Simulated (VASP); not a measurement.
**Run report: Co, single-point calculation (part 1 of 5)**

- system: Co (P6₃/mmc, 36 atoms in the cell)
- method: Kohn-Sham DFT of a periodic cell, LDA, VASP PAW LDA potentials, recommended, spin-polarised (VASP 6.6.1)

The structure derives from a Materials Project entry. It belongs to a series of runs on one base structure; here: grid = ENCUT=340 dk=0.35 cell=3x3x2 ISMEAR=1 SIGMA=0.1 LREAL=Auto EDIFF=1e-06.

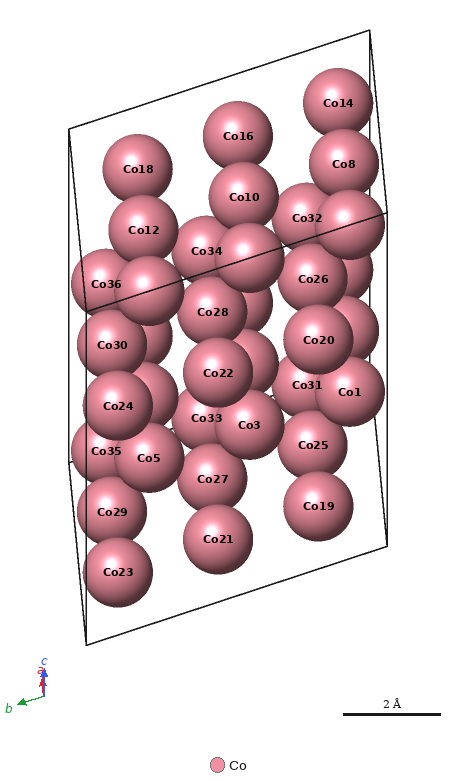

The structure (spheres-only view of the cell of the calculation, seen at an oblique angle; atoms are numbered from 1 in the order of the input). An atom can appear more than once, as a periodic image.

Summary

- outcome: converged
- space group (tolerance 0.01 Å): P6₃/mmc (194)
- electrons treated: 324
- free energy: −291.7464 eV
- gap on the k-point mesh: none (metallic)
- net moment of the cell: 53.66 μB
- pressure: −16.30 GPa
- largest force (length of the vector): under 0.001 eV/Å
- hardware: 4 threads of Intel Xeon (Sapphire Rapids), 192 GiB of memory available, shared host
- wall time: 8.2 min (CPU time 30 min)
- peak memory: 0.34 GiB

Notes

Settings noted for this run: grid = ENCUT=340 dk=0.35 cell=3x3x2 ISMEAR=1 SIGMA=0.1 LREAL=Auto EDIFF=1e-06. The settings depart from the standard set-up of this series, which can bear on the numbers.

INCAR
```
SYSTEM = Co
PREC     = Accurate       ! precision mode
ENCUT    = 340            ! plane-wave cutoff, eV
EDIFF    = 1E-6           ! SCF threshold, eV
ISMEAR   = 1              ! smearing method
SIGMA    = 0.1            ! smearing width, eV
LREAL    = Auto         
LASPH    = .TRUE.         ! aspherical terms in the spheres
NELM     = 120            ! most SCF steps
ALGO     = Fast           ! electronic algorithm
ISIF     = 2              ! what is computed and relaxed
LWAVE    = .FALSE.        ! write WAVECAR
LCHARG   = .FALSE.        ! write CHGCAR
ISPIN    = 2              ! spin polarisation
MAGMOM   = 2 2 2 2 2 2 2 2 2 2 2 2 2 2 2 2 2 2 2 2 2 2 2 2 2 2 2 2 2 2 2 2 2 2 2 2 ! initial moments
LORBIT   = 11             ! projections on sites
LMAXMIX  = 4              ! l up to which the mixer works
GGA      = CA             ! functional
NBANDS   = 197            ! bands
NCORE    = 1            
KPAR     = 2
```

KPOINTS
```
regular mesh
0
G
  3 3 3
  0 0 0
```

POSCAR
```
Co
1.0
    7.4159997096      0.0000000000      0.0000000000
   -3.7079998548      6.4224441429      0.0000000000
    0.0000000000      0.0000000000      8.0422881600
Co
36
Direct
    0.2222222222      0.1111111111      0.3750000000
    0.2222222222      0.1111111111      0.8750000000
    0.2222222222      0.4444444444      0.3750000000
    0.2222222222      0.4444444444      0.8750000000
    0.2222222222      0.7777777778      0.3750000000
    0.2222222222      0.7777777778      0.8750000000
    0.5555555556      0.1111111111      0.3750000000
    0.5555555556      0.1111111111      0.8750000000
    0.5555555556      0.4444444444      0.3750000000
    0.5555555556      0.4444444444      0.8750000000
    0.5555555556      0.7777777778      0.3750000000
    0.5555555556      0.7777777778      0.8750000000
    0.8888888889      0.1111111111      0.3750000000
    0.8888888889      0.1111111111      0.8750000000
    0.8888888889      0.4444444444      0.3750000000
    0.8888888889      0.4444444444      0.8750000000
    0.8888888889      0.7777777778      0.3750000000
    0.8888888889      0.7777777778      0.8750000000
    0.1111111111      0.2222222222      0.1250000000
    0.1111111111      0.2222222222      0.6250000000
    0.1111111111      0.5555555556      0.1250000000
    0.1111111111      0.5555555556      0.6250000000
    0.1111111111      0.8888888889      0.1250000000
    0.1111111111      0.8888888889      0.6250000000
    0.4444444444      0.2222222222      0.1250000000
    0.4444444444      0.2222222222      0.6250000000
    0.4444444444      0.5555555556      0.1250000000
    0.4444444444      0.5555555556      0.6250000000
    0.4444444444      0.8888888889      0.1250000000
    0.4444444444      0.8888888889      0.6250000000
    0.7777777778      0.2222222222      0.1250000000
    0.7777777778      0.2222222222      0.6250000000
    0.7777777778      0.5555555556      0.1250000000
    0.7777777778      0.5555555556      0.6250000000
    0.7777777778      0.8888888889      0.1250000000
    0.7777777778      0.8888888889      0.6250000000
```

Launch command:
```bash
cat potpaw_LDA.64/Co/POTCAR > POTCAR
mpirun -np 4 vasp_std > vasp.out
```

OSZICAR
```
N       E                     dE             d eps       ncg     rms          rms(c)
DAV:   1     0.234197813699E+04    0.23420E+04   -0.10146E+05  4752   0.166E+03
DAV:   2    -0.499614524610E+02   -0.23919E+04   -0.23160E+04  4752   0.399E+02
DAV:   3    -0.309247181511E+03   -0.25929E+03   -0.21642E+03  4776   0.164E+02
DAV:   4    -0.332103275538E+03   -0.22856E+02   -0.21072E+02  7320   0.388E+01
DAV:   5    -0.333538895363E+03   -0.14356E+01   -0.13439E+01  7076   0.104E+01    0.658E+01
RMM:   6    -0.291884224462E+03    0.41655E+02   -0.46980E+02  4764   0.978E+01    0.309E+01
RMM:   7    -0.290510149838E+03    0.13741E+01   -0.68399E+01  4789   0.396E+01    0.170E+01
RMM:   8    -0.291780730850E+03   -0.12706E+01   -0.15415E+01  5270   0.553E+00    0.570E+00
RMM:   9    -0.291713106579E+03    0.67624E-01   -0.27897E+00  4884   0.702E+00    0.264E+00
RMM:  10    -0.291735051869E+03   -0.21945E-01   -0.66825E-01  5726   0.196E+00    0.942E-01
RMM:  11    -0.291746770507E+03   -0.11719E-01   -0.12455E-01  5761   0.729E-01    0.551E-01
RMM:  12    -0.291746421059E+03    0.34945E-03   -0.20410E-02  5459   0.473E-01    0.334E-01
RMM:  13    -0.291746376449E+03    0.44610E-04   -0.82375E-03  6272   0.179E-01    0.187E-01
RMM:  14    -0.291746471553E+03   -0.95104E-04   -0.53862E-03  5346   0.232E-01    0.156E-01
RMM:  15    -0.291746320144E+03    0.15141E-03   -0.10449E-03  5151   0.115E-01    0.421E-02
RMM:  16    -0.291746352978E+03   -0.32834E-04   -0.49651E-04  6616   0.328E-02    0.175E-02
RMM:  17    -0.291746366822E+03   -0.13844E-04   -0.13946E-04  5982   0.118E-02    0.202E-02
RMM:  18    -0.291746371951E+03   -0.51291E-05   -0.65512E-05  4283   0.777E-03    0.101E-02
RMM:  19    -0.291746377128E+03   -0.51767E-05   -0.51503E-05  3000   0.352E-03    0.643E-03
RMM:  20    -0.291746380094E+03   -0.29666E-05   -0.29545E-05  2558   0.245E-03    0.460E-03
RMM:  21    -0.291746382654E+03   -0.25594E-05   -0.25630E-05  2513   0.186E-03    0.415E-03
RMM:  22    -0.291746384176E+03   -0.15224E-05   -0.15210E-05  2461   0.146E-03    0.324E-03
RMM:  23    -0.291746385548E+03   -0.13723E-05   -0.13752E-05  2481   0.180E-03    0.162E-03
RMM:  24    -0.291746386353E+03   -0.80523E-06   -0.80610E-06  2358   0.119E-03
   1 F= -.29174639E+03 E0= -.29174338E+03  d E =-.902814E-02  mag=    53.6581
```

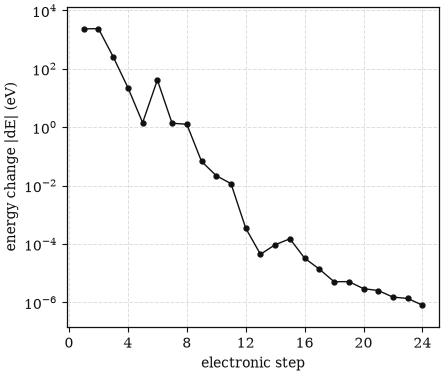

Convergence of the self-consistent field: energy change |dE| against the electronic step. It takes 24 electronic steps. The density is held fixed in the first few steps, and dE rises again when its update begins.

Parts of OUTCAR
```
SYSTEM = Co
   PREC = Accurate
   ENCUT = 340
   EDIFF = 1E-6
   ISMEAR = 1
   LREAL = Auto
   LASPH = .TRUE.
   NELM = 120
   ISIF = 2
   ISPIN = 2
   LORBIT = 11
   GGA = CA

 Found      6 irreducible k-points:

 Following reciprocal coordinates:
            Coordinates               Weight
  0.000000  0.000000  0.000000      1.000000
  0.333333 -0.000000  0.000000      6.000000
  0.333333  0.333333  0.000000      2.000000
  0.000000  0.000000  0.333333      2.000000
  0.333333 -0.000000  0.333333     12.000000
  0.333333  0.333333  0.333333      4.000000
   k-points           NKPTS =      6   k-points in BZ     NKDIM =      6   number of bands    NBANDS=    198
   number of dos      NEDOS =    301   number of ions     NIONS =     36
   total plane-waves  NPLWV = 110592
   dimension x,y,z NGX =    48 NGY =   48 NGZ =   48
   dimension x,y,z NGXF=    96 NGYF=   96 NGZF=   96
   ions per type =              36
   NGX,Y,Z   is equivalent  to a cutoff of  10.76, 10.76,  9.92 a.u.
   NGXF,Y,Z  is equivalent  to a cutoff of  21.52, 21.52, 19.84 a.u.
 SYSTEM =  Co
   PREC   = accura    normal or accurate (medium, high low for compatibility)
   ISTART =      0    job   : 0-new  1-cont  2-samecut
   ICHARG =      2    charge: 1-file 2-atom 10-const
   ISPIN  =      2    spin polarized calculation?
   LNONCOLLINEAR =      F non collinear calculations
   LSORBIT =      F    spin-orbit coupling
   LASPH  =      T    aspherical Exc in radial PAW
   ENCUT  =  340.0 eV  24.99 Ry    5.00 a.u.  11.15 11.15 12.09*2*pi/ulx,y,z
   NELM   =    120;   NELMIN=  2; NELMDL= -5     # of ELM steps
   EDIFF  = 0.1E-05   stopping-criterion for ELM
   LREAL  =      T    real-space projection
   EDIFFG = 0.1E-04   stopping-criterion for IOM
   NSW    =      0    number of steps for IOM
   IBRION =     -1    ionic relax: 0-MD 1-quasi-New 2-CG
   NFREE  =      0    steps in history (QN), initial steepest desc. (CG)
   ISIF   =      2    stress and relaxation
   ISYM   =      2    0-nonsym 1-usesym 2-fastsym
   POTIM  = 0.5000    time-step for ionic-motion
   TEBEG  =    0.0;   TEEND  =   0.0 temperature during run
   PSTRESS=    0.0 pullay stress
   NELECT =     324.0000    total number of electrons
   NUPDOWN=      -1.0000    fix difference up-down
   EMIN   =  10.00;   EMAX   =-10.00  energy-range for DOS
   EFERMI =   0.00;   METHOD = LEGACY
   ISMEAR =     1;   SIGMA  =   0.10  broadening in eV -4-tet -1-fermi 0-gaus
   EFERMI_NEDOS =   21; number of points for ismear=-14 and -15
   IALGO  =     68    algorithm
   IMIX   =      4    mixing-type and parameters
     AMIX     =   0.40;   BMIX     =  1.00
     AMIX_MAG =   1.60;   BMIX_MAG =  1.00
  volume/ion in A,a.u.               =      10.64        71.80
  Fermi-wavevector in a.u.,A,eV,Ry     =   1.548246  2.925761 32.614055  2.397065
  Thomas-Fermi vector in A             =   2.653224
   LORBIT       =     11    0 simple, 1 ext, 2 COOP (PROOUT), +10 PAW based schemes
   GGA     = CA    functional components
   LHFCALC =     F    Hartree Fock is set to
   AEXX    =    0.0000 exact exchange contribution
   IVDW    =     0    specifies the selected vdW correction
   LEPSILON=     F    determine dielectric tensor
   LRPA    =     F    only Hartree local field effects (RPA)
 spin polarized calculation
 RMM-DIIS sequential band-by-band and
 Methfessel and Paxton  Order N= 1 SIGMA  =   0.10
  energy-cutoff  :      340.00
  volume of cell :      383.04
 maximum number of plane-waves:      5463
 NGX is ok and might be reduce to    48
   NGX = 23   NGY = 23   NGZ = 25

 number of electron     324.0000199 magnetization      53.6581454

 Free energy of the ion-electron system (eV)
  ---------------------------------------------------
  ext. energy  EPLUGINS =         0.00000000
  ---------------------------------------------------
  free energy    TOTEN  =      -291.74638635 eV

  energy without entropy =     -291.73735821  energy(sigma->0) =     -291.74337697

 E-fermi :  10.1707     XC(G=0): -13.8532     alpha+bet :-17.9114

 val. band max:       10.1646421138   @ k =   0.3333  -0.0000   0.3333
 cond. band min:      10.1892698710   @ k =   0.3333  -0.0000   0.3333
 fundamental gap:      0.0246277572
 Fermi energy:        10.1706536266

 spin component 1

 k-point     1 :       0.0000    0.0000    0.0000
  band No.  band energies     occupation
      1       1.1728      1.00000
      2       3.4326      1.00000
      3       3.4326      1.00000
      4       4.4080      1.00000
      5       4.4080      1.00000
      6       4.4080      1.00000
      7       4.4080      1.00000
      8       4.4080      1.00000
      9       4.4080      1.00000
     10       5.0610      1.00000
     11       5.2232      1.00000
     12       5.2232      1.00000
     13       5.2232      1.00000
     14       5.2232      1.00000
     15       5.2232      1.00000
     16       5.2232      1.00000
     17       5.2232      1.00000
     18       5.2232      1.00000
     19       5.2232      1.00000
     20       5.2232      1.00000
     21       5.2232      1.00000
     22       5.2232      1.00000
     23       5.8360      1.00000
     24       5.8360      1.00000
     25       5.8360      1.00000
     26       5.8360      1.00000
     27       5.8360      1.00000
     28       5.8360      1.00000
     29       5.9756      1.00000
     30       5.9756      1.00000
     31       6.2205      1.00000
     32       6.2205      1.00000
     33       6.2205      1.00000
     34       6.2205      1.00000
     35       6.2205      1.00000
     36       6.2205      1.00000
     37       6.3508      1.00000
     38       6.3508      1.00000
     39       6.3508      1.00000
     40       6.3508      1.00000
     41       6.4400      1.00000
     42       6.4400      1.00000
     43       6.4400      1.00000
     44       6.4400      1.00000
     45       6.5673      1.00000
     46       6.5673      1.00000
     47       6.5673      1.00000
     48       6.5673      1.00000
     49       6.6314      1.00000
     50       6.6314      1.00000
     51       6.6997      1.00000
     52       6.6997      1.00000
     53       6.6997      1.00000
     54       6.6997      1.00000
     55       6.6997      1.00000
     56       6.6997      1.00000
     57       6.6997      1.00000
     58       6.6997      1.00000
     59       6.6997      1.00000
     60       6.6997      1.00000
     61       6.6997      1.00000
     62       6.6997      1.00000
     63       7.1549      1.00000
     64       7.1549      1.00000
     65       7.1549      1.00000
     66       7.1549      1.00000
     67       7.1549      1.00000
     68       7.1549      1.00000
     69       7.3659      1.00000
     70       7.3659      1.00000
     71       7.3659      1.00000
     72       7.3659      1.00000
     73       7.3713      1.00000
     74       7.3713      1.00000
     75       7.4765      1.00000
     76       7.4765      1.00000
     77       7.4765      1.00000
     78       7.4765      1.00000
     79       7.7011      1.00000
     80       7.7032      1.00000
     81       7.7032      1.00000
     82       7.7032      1.00000
     83       7.7032      1.00000
     84       7.7661      1.00000
     85       7.7661      1.00000
     86       7.8076      1.00000
     87       7.8076      1.00000
     88       7.8076      1.00000
     89       7.8076      1.00000
     90       7.8076      1.00000
     91       7.8076      1.00000
     92       7.8610      1.00000
     93       7.8610      1.00000
     94       7.8610      1.00000
     95       7.8610      1.00000
     96       7.8610      1.00000
     97       7.8610      1.00000
     98       7.9989      1.00000
     99       7.9989      1.00000
    100       7.9989      1.00000
    101       7.9989      1.00000
    102       7.9989      1.00000
    103       7.9989      1.00000
    104       8.0879      1.00000
    105       8.0879      1.00000
    106       8.3060      1.00000
    107       8.3060      1.00000
    108       8.3060      1.00000
    109       8.3060      1.00000
    110       8.3060      1.00000
    111       8.3060      1.00000
    112       8.3060      1.00000
    113       8.3060      1.00000
    114       8.3060      1.00000
    115       8.3060      1.00000
    116       8.3060      1.00000
    117       8.3060      1.00000
    118       8.4371      1.00000
    119       8.4371      1.00000
    120       8.4848      1.00000
    121       8.4848      1.00000
    122       8.4897      1.00000
    123       8.4897      1.00000
    124       8.4897      1.00000
    125       8.4897      1.00000
    126       8.5594      1.00000
    127       8.5594      1.00000
    128       8.5594      1.00000
    129       8.5594      1.00000
    130       8.5594      1.00000
    131       8.5594      1.00000
    132       8.5594      1.00000
    133       8.5594      1.00000
    134       8.5594      1.00000
    135       8.5594      1.00000
    136       8.5594      1.00000
    137       8.5594      1.00000
    138       9.2357      1.00000
    139       9.2357      1.00000
    140       9.2357      1.00000
    141       9.2357      1.00000
    142       9.2357      1.00000
    143       9.2357      1.00000
    144       9.2930      1.00000
    145       9.2930      1.00000
    146       9.2930      1.00000
    147       9.2930      1.00000
    148       9.3829      1.00000
    149       9.3829      1.00000
    150       9.3829      1.00000
    151       9.3829      1.00000
    152       9.3829      1.00000
    153       9.3829      1.00000
    154       9.4005      1.00000
    155       9.4005      1.00000
    156       9.4005      1.00000
    157       9.4005      1.00000
    158       9.4005      1.00000
    159       9.4005      1.00000
    160       9.4921      1.00000
    161       9.4921      1.00000
    162       9.4921      1.00000
    163       9.4921      1.00000
    164       9.4937      1.00000
    165       9.4937      1.00000
    166       9.4937      1.00000
    167       9.4937      1.00000
    168       9.4937      1.00000
    169       9.4937      1.00000
    170       9.4937      1.00000
    171       9.4937      1.00000
    172       9.4937      1.00000
    173       9.4937      1.00000
    174       9.4937      1.00000

 k-point     2 :       0.3333   -0.0000    0.0000
  band No.  band energies     occupation
      1       1.6106      1.00000
      2       2.8305      1.00000
      3       3.8037      1.00000
      4       3.8037      1.00000
      5       3.9034      1.00000
      6       3.9034      1.00000
      7       4.6815      1.00000
      8       4.6815      1.00000
      9       5.2363      1.00000
     10       5.2363      1.00000
     11       5.2363      1.00000
     12       5.2363      1.00000
     13       5.2491      1.00000
     14       5.2491      1.00000
     15       5.2533      1.00000
     16       5.2533      1.00000
     17       5.3252      1.00000
     18       5.3343      1.00000
     19       5.4509      1.00000
     20       5.4509      1.00000
     21       5.4509      1.00000
     22       5.4509      1.00000
     23       5.5834      1.00000
     24       5.8375      1.00000
     25       5.8390      1.00000
     26       5.8627      1.00000
     27       5.8627      1.00000
     28       5.9108      1.00000
     29       5.9108      1.00000
     30       5.9108      1.00000
     31       5.9108      1.00000
     32       5.9592      1.00000
     33       5.9592      1.00000
     34       6.0070      1.00000
     35       6.0070      1.00000
     36       6.0345      1.00000
     37       6.0345      1.00000
     38       6.0932      1.00000
     39       6.0932      1.00000
     40       6.1419      1.00000
     41       6.1419      1.00000
     42       6.5045      1.00000
     43       6.5045      1.00000
     44       6.5453      1.00000
     45       6.5453      1.00000
     46       6.7088      1.00000
     47       6.7088      1.00000
     48       6.7088      1.00000
     49       6.7088      1.00000
     50       6.8210      1.00000
     51       6.8210      1.00000
     52       6.8258      1.00000
     53       6.8258      1.00000
     54       6.8498      1.00000
     55       6.8498      1.00000
     56       6.8498      1.00000
```
